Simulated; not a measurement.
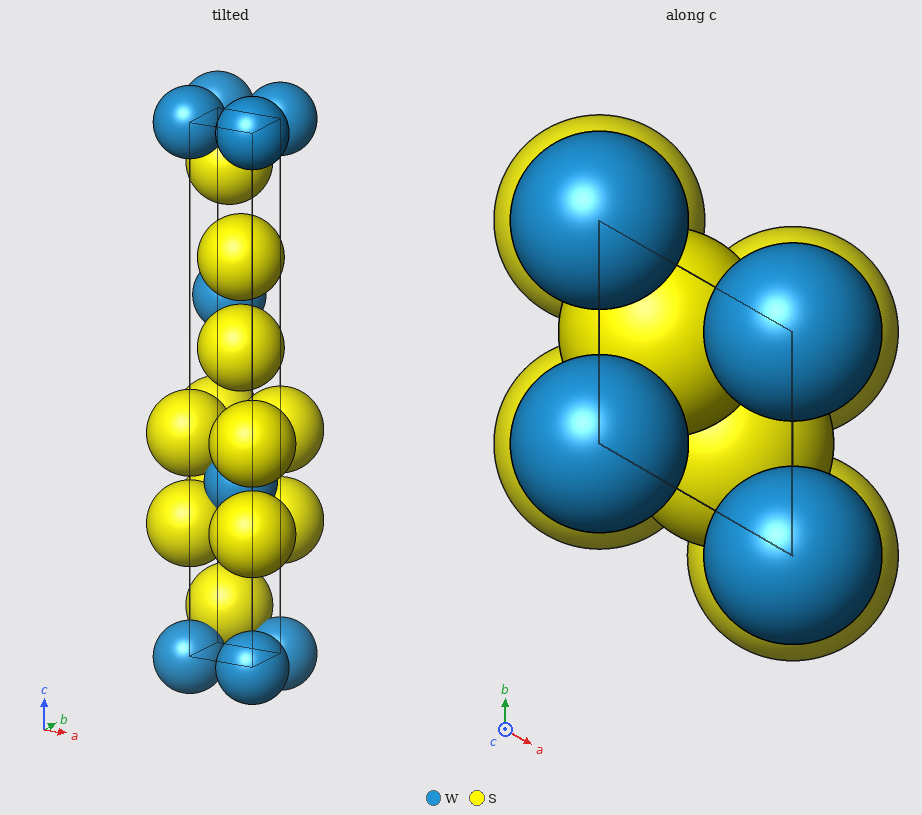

Space-filling representation of a periodic structure, projected slightly off an axis and along the c axis. Thin lines show the conventional unit cell, with boundary atoms drawn in all their periodic places.

What is this?

- The structure is one of WS₂.
- The structure has R3m (No. 160) symmetry and a rhombohedral (trigonal R) lattice.
- Counting shared atoms by their share gives 3 W, 6 S, or 9 atoms.
- Each W has six S in a trigonal prismatic arrangement. About every S there are three W in a trigonal pyramidal arrangement. Not all metal-metal contacts are counted.

Starting structure: a structure as deposited in the Crystallography Open Database. Earlier steps of the study, as a rule a relaxation of our own, may have changed the cell and positions, so they can lie some per cent off the listed ones. It was run through an electronic-structure code as a DFT input.

At this level of theory the run's own cell isn't at rest (force components up to 0.6 eV/Å), so its distances can differ from those at equilibrium, the more so the softer the solid.

Time and hardware: the r2SCAN single point behind this (12 atoms in its input) needed 83 s (wall time) on 2 threads of Arm Neoverse N1, with a peak memory of 1.1 GiB. The host was shared with other jobs. The program was a development build.
